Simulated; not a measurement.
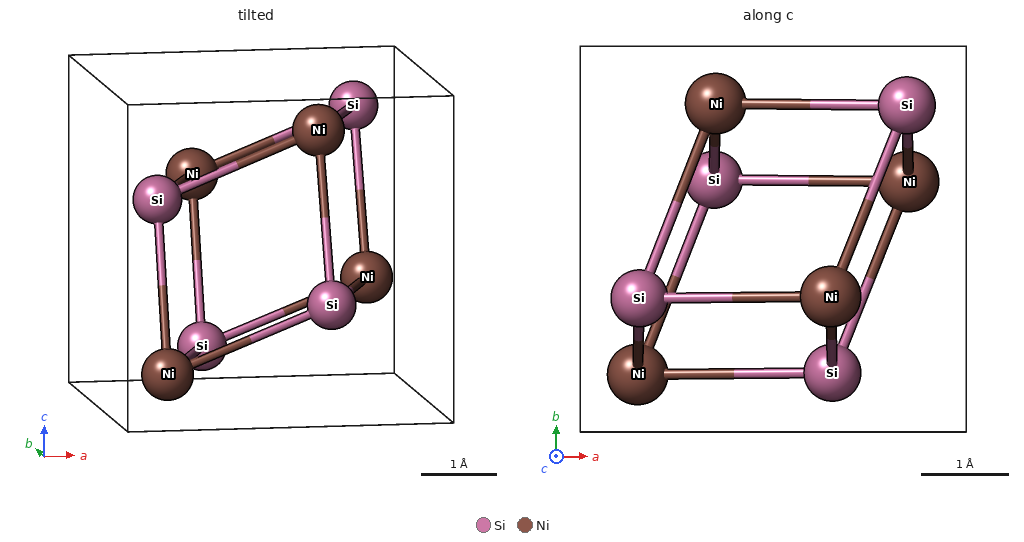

Shown here is a ball-and-stick view of the crystal, taken slightly off an axis and along the c axis. The edges of the conventional unit cell are marked. Cell: a = 4.47 Å, b = 4.47 Å, c = 4.47 Å, α = 90.00°, β = 90.00°, γ = 90.00°.

Starting structure: a structure as deposited in the Crystallography Open Database. Earlier steps of the study may have refined or changed the cell and positions. An electronic-structure calculation with the program was run on it.

### Notes on the structure:

The material is SiNi. The space group is P2_13 (No. 198); the lattice is primitive cubic. The cell holds 8 atoms (4 Si, 4 Ni), Z = 4. Around each Si lie seven Ni at about 2.3 to 2.4 Å. The coordination shell of Ni holds seven Si at about 2.3 to 2.4 Å. The bonds build a three-dimensional framework.

Level of theory and settings: DFT PBEsol, scalar-relativistic, plane waves, PAW, a kinetic-energy cutoff of 420 eV, k-grid 8×8×8, Gaussian smearing of 0.1 eV, no spin polarisation (a spin-restricted run, not always the ground state).

### Does it come out as a metal, or with a gap?

A metal: bands cross the Fermi level.

### How are the electrons shared out in a Bader analysis?

Si +0.39 e; Ni -0.39 e.

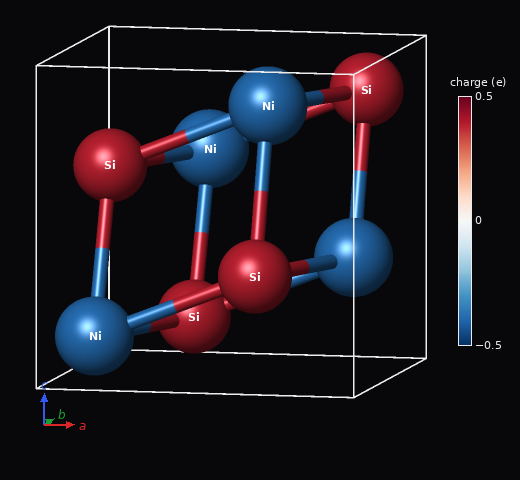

The atoms coloured by those charges. The run's cell of 8 atoms is drawn.

### Are forces and stress small enough to call this relaxed?

Yes. All forces vanish to within 0.01 eV/Å. The pressure is 0.0 GPa, close to zero.

A run of the PBEsol single point behind this (8 atoms in its input) took 2.5 min on 2 threads of AMD EPYC 7R43 (Zen 3), with a peak memory of 0.69 GiB. Command: `dft run input.yaml --threads 2 --pin off --max-ram 5120MiB --backend cpu --events-out ev --progress --plain --runs-dir out`. The host was shared, and the program was a development build.
